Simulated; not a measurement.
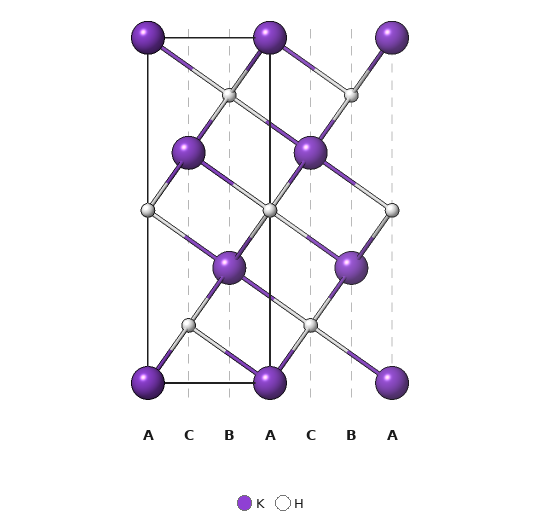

The picture looks along a close-packed row of the hexagonal mesh; [111] points upwards. The dashed lines mark the three columns A (0, 0), B (1/3, 2/3) and C (2/3, 1/3). The box is the hexagonal cell of the face-centred cubic lattice. The sequence starts with the first layer at or above the cell's origin.

System KH; source of the atomic positions: a calculation's input that goes back to an entry of the Crystallography Open Database (an earlier step may have relaxed or displaced it).

Q: Give the sequence of layers in one repeat, with element and column.

A: K(A) – H(C) – K(B) – H(A) – K(C) – H(B) (six layers in 9.87 Å).

Q: How are the H layers alone stacked?

A: H layers alone: CAB, the cubic close-packed type.

Q: Which positions between or in the H layers do the other atoms fill?

A: K: three octahedral sites, counted in one hexagonal cell.

Heights of the layers:

```csv
layer,atoms (column),height (Å),to next (Å)
1,K(A),0.00,1.65
2,H(C),1.65,1.64
3,K(B),3.29,1.65
4,H(A),4.94,1.65
5,K(C),6.58,1.64
6,H(B),8.23,1.65
```

The PBE single point behind this (16 atoms in its input) took 1.8 s of wall time on 4 threads (processor not recorded). Command: `dft run input.yaml --threads 4 --pin off --max-ram 5120MiB --backend cpu --events-out ev --progress --plain --runs-dir out`. The program was a development build.
